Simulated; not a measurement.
Here is a crystal structure:

Space group P6_3/mmc (No. 194). a = 2.568 Å, b = 2.568 Å, c = 4.194 Å, α = 90.00°, β = 90.00°, γ = 120.00°
```
atom  site  symmetry       x       y       z
  Cu    2c      -6m2  0.3333  0.6667  0.2500
```

Question: Describe what this structure looks like.

Answer: The element is copper. The structure has P6_3/mmc (No. 194) symmetry and a primitive hexagonal lattice. It adopts the structure known as hexagonal close-packed (Mg type). The cell holds two atoms. The coordination shell of Cu holds twelve Cu in an anticuboctahedral arrangement at 2.57 Å. The bonds build a three-dimensional framework.

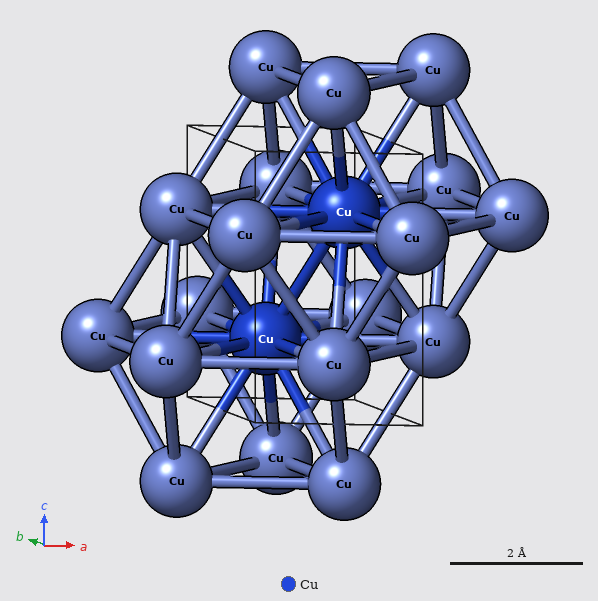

We look at a ball-and-stick model of the crystal slightly off an axis. Atoms at the boundary of the conventional unit cell (the box) are drawn once for each face, edge or corner they touch. Periodic images bonded to atoms of the box are shown as well, in fainter colours.

The initial geometry was a structure listed in the Materials Project. Earlier steps of the study may have refined or changed the cell and positions. It was the input of a calculation with the program.

Run time: the PBE single point behind this (2 atoms in its input) took 28 s of wall time on one thread of Arm Neoverse V2. Launch command: `dft run input.yaml --threads 1 --pin off --max-ram 2560MiB --backend cpu --events-out ev --progress --plain --runs-dir out`. The host was shared with other jobs. The program was a development build.
